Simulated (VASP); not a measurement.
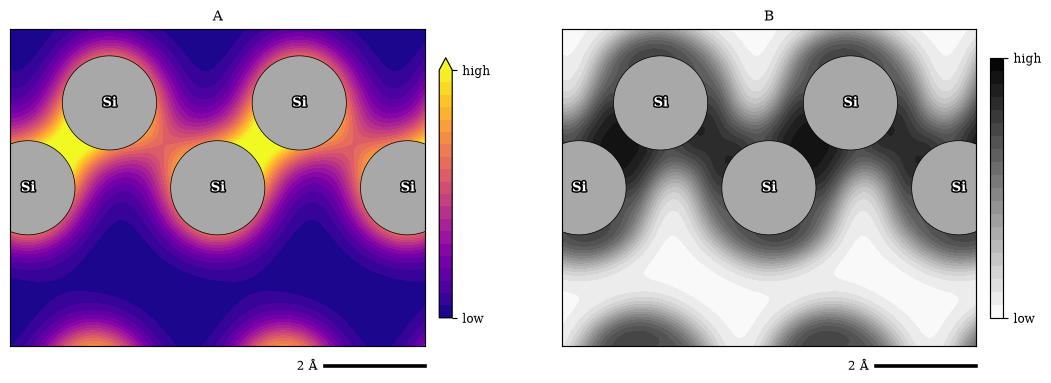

Si: 2 fields on the (101) plane of the conventional cell, with unlabelled colour scales. Grey discs cover the atomic cores.

Space group P-1; changed on purpose from its base cell (all atoms moved at random, sigma 0.15 A a component, cell strained at random, sigma 0.1); not relaxed (largest force 1.1 eV/Å); computed pressure about −11 GPa in this cell.

These are results of Kohn-Sham DFT of a periodic cell, LDA, VASP PAW LDA potentials, recommended (VASP), not measurements.

Q: The panels show electron localisation function and valence pseudo-density in some order. Assign them.

A: Panel A: valence pseudo-density. Panel B: electron localisation function. From the grid: Si–Si (2.36 Å): ρ at the midpoint is about 0.55 e/Å³; the ELF peaks at about 0.95 between the atoms: a covalent bond.

Cost: the VASP run behind this (2 atoms in its input) took 57 s on one MPI rank of Intel Xeon 6975P-C (Granite Rapids). Command: `mpirun -np 1 vasp_std > vasp.out`. The host was shared with other jobs.
